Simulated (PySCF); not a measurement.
## Electronic-structure run of PbSe

- system: PbSe (Fm-3m, 2 atoms in the cell)
- method: Kohn-Sham DFT of a periodic cell in Gaussian orbitals, PBEsol, DZVP-MOLOPT-SR/GTH-PBE, no spin polarisation (PySCF 2.14.0)

The structure derives from an entry of the Crystallography Open Database. It belongs to a series of runs on one base structure; here: functional = PBEsol.

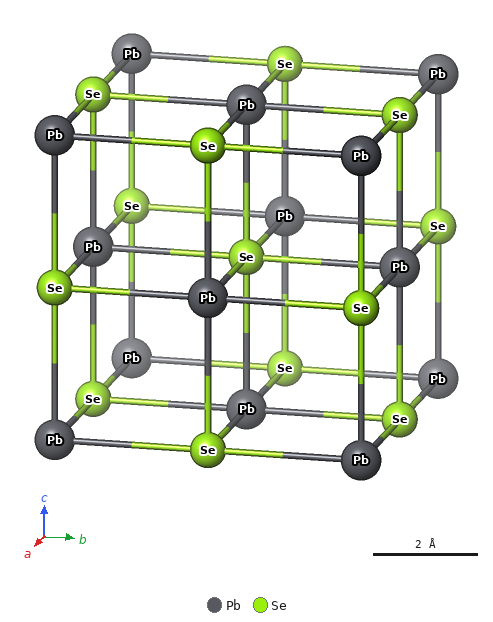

**Figure 1.** The structure (ball-and-stick view of the cell 4 times as large as that of the calculation, set on its symmetry axes, seen slightly off an axis). An atom can appear more than once, as a periodic image.

Input file:
```python
import json
import numpy as np
from pyscf.pbc import gto, scf, dft, df

cell = gto.Cell()
cell.basis = {'Pb': 'DZVP-MOLOPT-SR-GTH-q4', 'Se': 'DZVP-MOLOPT-SR-GTH-q6'}
cell.pseudo = {'Pb': 'GTH-PBE-q4', 'Se': 'GTH-PBE-q6'}
cell.fromfile('PbSe.xyz')
cell.ke_cutoff = 58  # hartree
cell.exp_to_discard = 0.02
cell.precision = 1e-08
cell.space_group_symmetry = True
cell.symmorphic = False
cell.max_memory = 5880  # MB
cell.verbose = 4
cell.build()

res = {}
kpts = cell.make_kpts([5, 5, 5], space_group_symmetry=True, time_reversal_symmetry=True)
cell.space_group_symmetry = False  # the mesh holds the operations; no search on the supercells of the integral code
mf = dft.KRKS(cell, kpts, xc='pbesol')
mf = mf.multigrid_numint()
mf = mf.smearing(sigma=0.00183747, method='fermi')  # hartree
mf.conv_tol = 1e-07
mf.max_cycle = 60

mf.kernel()
res.update(converged=bool(mf.converged), e_tot=mf.e_tot, nelec=cell.nelectron, nao=cell.nao, mesh=list(map(int, cell.mesh)), a=cell.lattice_vectors().tolist(), coords=cell.atom_coords().tolist(),
           mo_energy=[np.real(x).tolist() for x in mf.mo_energy], mo_occ=[np.real(x).tolist() for x in mf.mo_occ])
res.update(e_free=mf.e_free, e_zero=mf.e_zero)
res.update(kpts=kpts.kpts_scaled_ibz.tolist(), weights=kpts.weights_ibz.tolist())
res['parts'] = {k: float(np.real(v)) for k, v in mf.scf_summary.items() if np.isscalar(v)}
json.dump(res, open('results.json', 'w'))
if not mf.converged:
    raise SystemExit('SCF not converged')

print('levels (eV)')
for i, kp in enumerate(res['kpts'][:40]):
    print('k %7.4f %7.4f %7.4f  ' % tuple(kp), ' '.join('%.3f' % (x * 27.211386) for x in res['mo_energy'][i][:10]))

mf = mf.to_khf()  # unfold to the whole mesh
kpts = mf.kpts
# Mulliken populations
dm, s = np.asarray(mf.make_rdm1()), np.asarray(mf.get_ovlp())
sites = cell.aoslice_by_atom()[:, 2:]
tot = np.einsum('kij,kji->i', dm, s).real / len(kpts)
res['mulliken'] = [cell.atom_charge(i) - tot[a0:a1].sum() for i, (a0, a1) in enumerate(sites)]
print('Mulliken charges', np.round(res['mulliken'], 5))

scaled = np.array([[0.0, 0.0, 0.0], [0.1, 0.0, 0.1], [0.2, 0.0, 0.2], [0.3, 0.0, 0.3], [0.4, 0.0, 0.4], [0.5, 0.0, 0.5], [0.5, 0.125, 0.625], [0.5, 0.25, 0.75], [0.375, 0.375, 0.75], [0.3125, 0.3125, 0.625], [0.25, 0.25, 0.5], [0.1875, 0.1875, 0.375], [0.125, 0.125, 0.25], [0.0625, 0.0625, 0.125], [0.0, 0.0, 0.0], [0.1, 0.1, 0.1], [0.2, 0.2, 0.2], [0.3, 0.3, 0.3], [0.4, 0.4, 0.4], [0.5, 0.5, 0.5], [0.53125, 0.4375, 0.53125], [0.5625, 0.375, 0.5625], [0.59375, 0.3125, 0.59375], [0.625, 0.25, 0.625], [0.5625, 0.25, 0.6875], [0.5, 0.25, 0.75], [0.5, 0.3, 0.7], [0.5, 0.35, 0.65], [0.5, 0.4, 0.6], [0.5, 0.45, 0.55], [0.5, 0.5, 0.5], [0.475, 0.475, 0.55], [0.45, 0.45, 0.6], [0.425, 0.425, 0.65], [0.4, 0.4, 0.7], [0.375, 0.375, 0.75], [0.625, 0.25, 0.625], [0.583333, 0.166667, 0.583333], [0.541667, 0.083333, 0.541667], [0.5, 0.0, 0.5]])  # GXWKGLUWLK,UX
e_kn = mf.get_bands(cell.get_abs_kpts(scaled))[0]
res.update(band_k=np.asarray(scaled).tolist(), bands=np.asarray(e_kn).real.tolist())
for kp, e in zip(scaled, np.asarray(e_kn).real):
    print('k %7.4f %7.4f %7.4f  ' % tuple(kp), ' '.join('%8.3f' % (x * 27.211386) for x in e[:11]))
res['done'] = True
json.dump(res, open('results.json', 'w'))
```

File PbSe.xyz:
```
2
Lattice="0.0000000000 3.0606500000 3.0606500000 3.0606500000 0.0000000000 3.0606500000 3.0606500000 3.0606500000 0.0000000000" Properties=species:S:1:pos:R:3 pbc="T T T"
Pb     0.0000000000      0.0000000000      0.0000000000
Se     3.0606500000      3.0606500000      3.0606500000
```

Command:
```bash
OMP_NUM_THREADS=4 python -u run.py > log
```

The program's output:
```
Discarded 0 diffused primitive functions, 0 contracted functions
time reversal: False
k-points in IBZ                         weights
  0:  0.000000,  0.000000,  0.000000    1/125
  1:  0.600000,  0.600000, -0.000000    6/125
  2:  0.600000,  0.600000,  0.600000    8/125
  3:  0.800000,  0.400000,  0.400000    12/125
  4:  0.800000,  0.600000,  0.400000    24/125
  5:  0.800000,  0.800000,  0.000000    6/125
  6:  0.800000,  0.800000,  0.200000    24/125
  7:  0.800000,  0.800000,  0.400000    24/125
  8:  0.800000,  0.800000,  0.600000    12/125
  9:  0.800000,  0.800000,  0.800000    8/125

******** <class 'pyscf.pbc.scf.smearing.SmearingKsymAdaptedKRKS'> ********
method = SmearingKsymAdaptedKRKS
initial guess = minao
damping factor = 0
level_shift factor = 0
DIIS = <class 'pyscf.scf.diis.CDIIS'>
diis_start_cycle = 1
diis_space = 8
diis_damp = 0
SCF conv_tol = 1e-07
SCF conv_tol_grad = None
SCF max_cycles = 60
direct_scf = True
direct_scf_tol = 1e-13

******** PBC SCF flags ********
N kpts (BZ) = 125
N kpts (IBZ) = 10
Exchange divergence treatment (exxdiv) = ewald
    madelung (= occupied orbital energy shift) = 0.07927089098173512
    Total energy shift due to Ewald probe charge = -1/2 * Nelec*madelung = -0.396354454909
DF object = <pyscf.pbc.df.fft.FFTDF object>
XC functionals = pbesol
small_rho_cutoff = 0
Uniform grid, mesh = [31 31 31]
Set gradient conv threshold to 0.000316228
nelec by numeric integration = 10.000000000000004
init E= -12.8848996516628
    sigma = 0.00183747  Optimized mu = 0.204746477201  entropy = 5.32970211344e-06
nelec by numeric integration = 9.999999999999995
    Total E(T) = -13.0045000411285  Free energy = -13.0045000509216  E0 = -13.0045000460251
cycle= 1 E= -13.0045000411285  delta_E= -0.12  |g|= 0.399  |ddm|= 6.57
    sigma = 0.00183747  Optimized mu = 0.216748525137  entropy = 0.00110745544355
nelec by numeric integration = 9.999999999999991
    Total E(T) = -12.990350746108  Free energy = -12.9903527810242  E0 = -12.9903517635661
cycle= 2 E= -12.990350746108  delta_E= 0.0141  |g|= 0.575  |ddm|= 3.02
    sigma = 0.00183747  Optimized mu = 0.203365299277  entropy = 3.7051865615e-05
nelec by numeric integration = 9.999999999999995
    Total E(T) = -13.0160049769459  Free energy = -13.0160050450276  E0 = -13.0160050109867
cycle= 3 E= -13.0160049769459  delta_E= -0.0257  |g|= 0.0025  |ddm|= 1.88
    sigma = 0.00183747  Optimized mu = 0.203511926828  entropy = 3.73946825619e-05
nelec by numeric integration = 9.999999999999995
    Total E(T) = -13.0160055712274  Free energy = -13.016005639939  E0 = -13.0160056055832
cycle= 4 E= -13.0160055712274  delta_E= -5.94e-07  |g|= 0.000202  |ddm|= 0.0152
    sigma = 0.00183747  Optimized mu = 0.203487062524  entropy = 3.74378482387e-05
nelec by numeric integration = 9.999999999999998
    Total E(T) = -13.0160055745136  Free energy = -13.0160056433045  E0 = -13.0160056089091
cycle= 5 E= -13.0160055745136  delta_E= -3.29e-09  |g|= 3.39e-05  |ddm|= 0.000982
    sigma = 0.00183747  Optimized mu = 0.203484767167  entropy = 3.74191490329e-05
nelec by numeric integration = 9.999999999999995
    Total E(T) = -13.016005574448  Free energy = -13.0160056432046  E0 = -13.0160056088263
Extra cycle  E= -13.016005574448  delta_E= 6.56e-11  |g|= 4.94e-05  |ddm|= 0.000259
converged SCF energy = -13.016005574448
levels (eV)
k  0.0000  0.0000  0.0000   -8.251 -0.942 3.478 3.478 3.478 10.087 10.087 10.087 11.901 11.901
k  0.6000  0.6000 -0.0000   -7.119 -2.177 0.982 2.164 2.164 8.997 10.454 10.788 10.788 16.447
k  0.6000  0.6000  0.6000   -7.324 -3.239 3.727 3.727 4.909 6.107 7.167 7.167 13.748 15.949
k  0.8000  0.4000  0.4000   -6.938 -2.522 0.480 2.364 2.597 9.031 9.783 10.786 11.015 17.438
k  0.8000  0.6000  0.4000   -6.997 -2.779 1.394 1.412 4.218 7.328 9.937 9.976 12.490 14.842
k  0.8000  0.8000  0.0000   -7.875 -1.813 2.920 2.920 4.359 7.148 9.991 9.991 10.351 14.623
k  0.8000  0.8000  0.2000   -7.355 -2.681 2.531 2.781 3.357 7.821 9.091 9.093 11.087 16.520
k  0.8000  0.8000  0.4000   -7.077 -3.198 1.836 3.278 3.973 7.082 7.787 9.507 13.667 15.077
k  0.8000  0.8000  0.6000   -7.548 -2.577 2.242 3.886 4.929 6.391 7.355 9.614 13.204 13.441
k  0.8000  0.8000  0.8000   -7.965 -1.847 3.546 3.546 4.039 8.048 8.635 8.635 12.308 12.951
Mulliken charges [ 0.48711 -0.48711]
nelec by numeric integration = 9.999999999999995
k  0.0000  0.0000  0.0000     -8.251   -0.942    3.478    3.478    3.478   10.087   10.087   10.087   11.901   11.901   11.901
k  0.1000  0.0000  0.1000     -8.156   -1.257    3.315    3.315    4.023    8.457    9.951    9.951   11.373   12.714   12.714
k  0.2000  0.0000  0.2000     -7.874   -1.813    2.920    2.920    4.359    7.148    9.991    9.991   10.351   14.623   14.623
k  0.3000  0.0000  0.3000     -7.480   -2.175    2.483    2.483    2.673    8.562    9.503   10.340   10.340   15.762   17.247
k  0.4000  0.0000  0.4000     -7.119   -2.177    0.982    2.164    2.164    8.997   10.454   10.788   10.788   16.447   18.200
k  0.5000  0.0000  0.5000     -6.970   -2.026    0.216    2.048    2.048    8.832   11.003   11.003   11.408   16.744   17.769
k  0.5000  0.1250  0.6250     -6.936   -2.385    0.421    1.687    3.047    9.138    9.380   11.097   11.537   16.906   17.305
k  0.5000  0.2500  0.7500     -6.900   -2.677    0.984    0.984    4.516    7.136   10.345   10.345   13.469   13.469   17.570
k  0.3750  0.3750  0.7500     -6.937   -2.703    0.625    2.534    2.857    8.729    9.307   10.824   11.247   16.738   17.869
k  0.3125  0.3125  0.6250     -7.020   -2.996    1.107    3.073    3.633    7.653    8.191   10.294   13.293   15.210   15.969
k  0.2500  0.2500  0.5000     -7.269   -2.911    1.717    3.634    4.514    6.660    7.441    9.833   13.980   14.392   15.837
k  0.1875  0.1875  0.3750     -7.620   -2.466    2.372    3.903    4.898    6.494    7.424    9.588   13.039   13.244   15.768
k  0.1250  0.1250  0.2500     -7.953   -1.822    2.954    3.778    4.322    7.644    8.222    9.644   12.391   12.480   13.867
k  0.0625  0.0625  0.1250     -8.177   -1.211    3.344    3.566    3.730    9.136    9.391    9.918   12.021   12.043   12.476
k  0.0000  0.0000  0.0000     -8.251   -0.942    3.478    3.478    3.478   10.087   10.087   10.087   11.901   11.901   11.901
k  0.1000  0.1000  0.1000     -8.180   -1.205    3.494    3.494    3.651    9.305    9.576    9.576   12.073   12.190   12.190
k  0.2000  0.2000  0.2000     -7.965   -1.847    3.546    3.546    4.039    8.048    8.635    8.635   12.308   12.951   12.951
k  0.3000  0.3000  0.3000     -7.645   -2.606    3.632    3.632    4.469    6.960    7.769    7.769   12.860   14.188   14.188
k  0.4000  0.4000  0.4000     -7.324   -3.239    3.727    3.727    4.909    6.107    7.166    7.166   13.748   15.949   15.949
k  0.5000  0.5000  0.5000     -7.178   -3.496    3.772    3.772    5.333    5.541    6.947    6.947   14.263   17.967   17.967
k  0.5312  0.4375  0.5312     -7.150   -3.428    3.115    3.595    4.697    6.132    7.221    7.859   14.046   16.474   17.419
k  0.5625  0.3750  0.5625     -7.075   -3.234    2.031    3.214    3.900    7.123    7.871    9.250   13.304   15.429   17.052
k  0.5938  0.3125  0.5938     -6.986   -2.961    1.112    2.828    3.288    8.065    8.629   10.296   12.185   15.787   17.180
k  0.6250  0.2500  0.6250     -6.937   -2.703    0.625    2.534    2.857    8.729    9.307   10.824   11.247   16.738   17.869
k  0.5625  0.2500  0.6875     -6.920   -2.689    0.718    1.616    3.887    7.796    9.811   10.700   12.072   15.074   18.023
k  0.5000  0.2500  0.7500     -6.900   -2.677    0.984    0.984    4.516    7.136   10.345   10.345   13.469   13.469   17.570
k  0.5000  0.3000  0.7000     -6.929   -2.786    1.149    1.244    4.499    7.037   10.116   10.265   13.398   13.421   18.114
k  0.5000  0.3500  0.6500     -7.003   -3.028    1.624    1.925    4.469    6.796    9.306    9.861   13.378   13.818   18.977
k  0.5000  0.4000  0.6000     -7.089   -3.271    2.352    2.823    4.496    6.482    8.158    8.942   13.666   14.915   17.877
k  0.5000  0.4500  0.5500     -7.154   -3.438    3.219    3.567    4.820    6.003    7.230    7.735   14.083   16.528   17.608
k  0.5000  0.5000  0.5000     -7.178   -3.496    3.772    3.772    5.333    5.541    6.947    6.947   14.263   17.967   17.967
k  0.4750  0.4750  0.5500     -7.160   -3.452    3.314    3.655    4.870    5.954    7.127    7.592   14.125   16.815   17.539
k  0.4500  0.4500  0.6000     -7.109   -3.325    2.464    3.376    4.198    6.719    7.584    8.707   13.677   15.675   17.146
k  0.4250  0.4250  0.6500     -7.039   -3.131    1.627    3.053    3.632    7.519    8.174    9.732   12.862   15.428   17.037
k  0.4000  0.4000  0.7000     -6.971   -2.905    0.973    2.760    3.188    8.227    8.776   10.441   11.972   15.970   17.272
k  0.3750  0.3750  0.7500     -6.937   -2.703    0.625    2.534    2.857    8.729    9.307   10.824   11.247   16.738   17.869
k  0.6250  0.2500  0.6250     -6.937   -2.703    0.625    2.534    2.857    8.729    9.307   10.824   11.247   16.738   17.869
k  0.5833  0.1667  0.5833     -6.943   -2.398    0.400    2.269    2.445    9.114   10.090   10.657   11.128   17.932   18.115
k  0.5417  0.0833  0.5417     -6.961   -2.133    0.262    2.104    2.156    8.960   10.736   10.829   11.334   17.125   18.033
k  0.5000  0.0000  0.5000     -6.970   -2.026    0.216    2.048    2.048    8.832   11.003   11.003   11.408   16.744   17.769
```

Key numbers:

- outcome: converged
- space group (tolerance 0.01 Å): Fm-3m (225)
- electrons treated: 10
- free energy: −354.1836 eV
- total energy: −354.1836 eV
- Fermi energy: 5.537 eV
- gap on the k-point mesh: 1.18 eV
- gap on the band path: 0.21 eV
- hardware: 4 threads of AMD EPYC (Zen 3), 192 GiB of memory available, shared host
- wall time: 28 s (CPU time 96 s)
- peak memory: 1.6 GiB

Remarks:

Spin–orbit coupling is left out, which matters for Pb.
